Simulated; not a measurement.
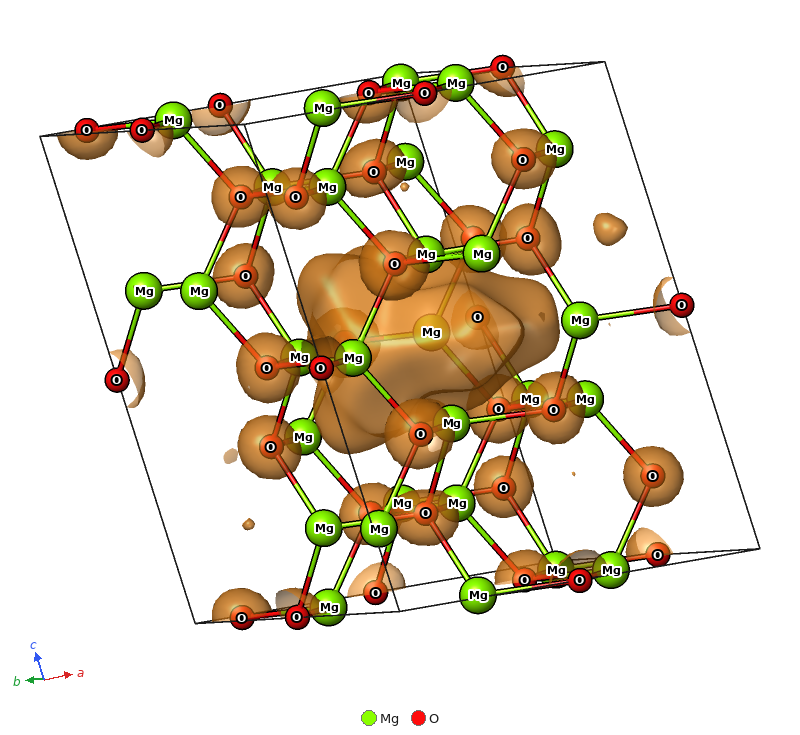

The picture shows: An oxygen vacancy in MgO (48-site supercell, relaxed). Density of the Kohn–Sham states between +1.00 and +1.61 eV from the Fermi level (set midway between the highest filled and lowest empty level), scaled to one electron: orange surface at 0.003 1/Å³, in the supercell (defect at the centre) seen at an oblique angle.

Host space group P6_3mc; k mesh 2×2×2, Gaussian smearing of 0.05 eV; spin-polarised. The host cell comes from a database of computed structures, not from a measurement. Periodic copies of the defect are only 7.6 Å apart, so its states may overlap. The defect started at one place with small seeded moments; other sites and spin states weren't tried.

Method: DFT PBE, scalar-relativistic, plane waves, PAW.

Core electrons are frozen (PAW), so the fields are smoothed inside the atomic spheres.

Describe this state.

Answer. The summed density of these states is spread over much of the cell: about 10 % lies on the four atoms within 2.1 Å of the site, out of 47.
Shares are sums over atomic cells sized by the Bader volumes.
Projected on a minimal set of atomic orbitals, a measure other than the cells, its character is Mg 3s (65 %), O 2s (20 %) and O 2p (15 %).
The window holds 1.5 one-electron states a cell.
The perfect supercell's gap on this k mesh is 3.5 eV (semilocal functionals narrow gaps, and a coarse mesh can miss the band edges).

Run times: 2.9 min (state densities), 9.3 s (perfect supercell) and 3 min (neutral defect), on 4 threads of Arm Neoverse V2, with other jobs on the host.
